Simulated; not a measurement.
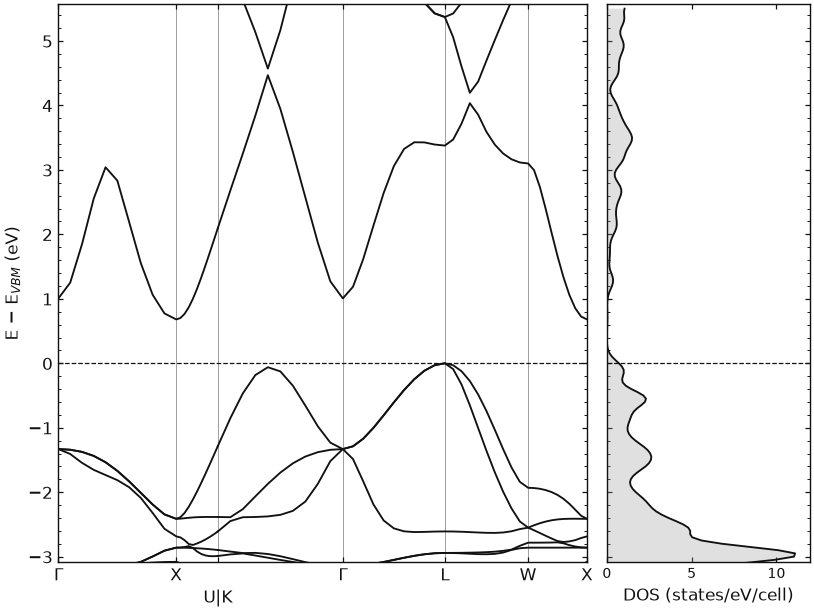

What does this figure show?

Band structure and density of states of AgI, space group Fm-3m (No. 225), 2 atoms in the cell. Method: DFT, PBE, plane waves, PAW, no spin polarisation, 8×8×8 k mesh. Energies are counted from the top of the valence band. The curve is built from the levels of the k mesh with Gaussians 0.3 eV wide, which also blur the band edges.

The bands leave a gap. The gap along this path is 0.68 eV and indirect, from the valence-band top at L to the conduction-band bottom at X; the smallest direct gap is 2.34 eV, at Γ. Two bands meet at the valence-band top at L: it is doubly degenerate (spin aside). The top valence band spans 2.4 eV and the lowest conduction band 3.8 eV. The direct gaps are 3.09 eV at X, 5.03 eV at W and 2.34 eV at Γ.

Spin-orbit coupling is left out, which matters for I.

The PBE band structure behind this (2 atoms in its input) took 3.5 s of wall time on 2 threads of Arm Neoverse N1, with a peak memory of 0.39 GiB. The host was shared with other jobs. The program was a development build.
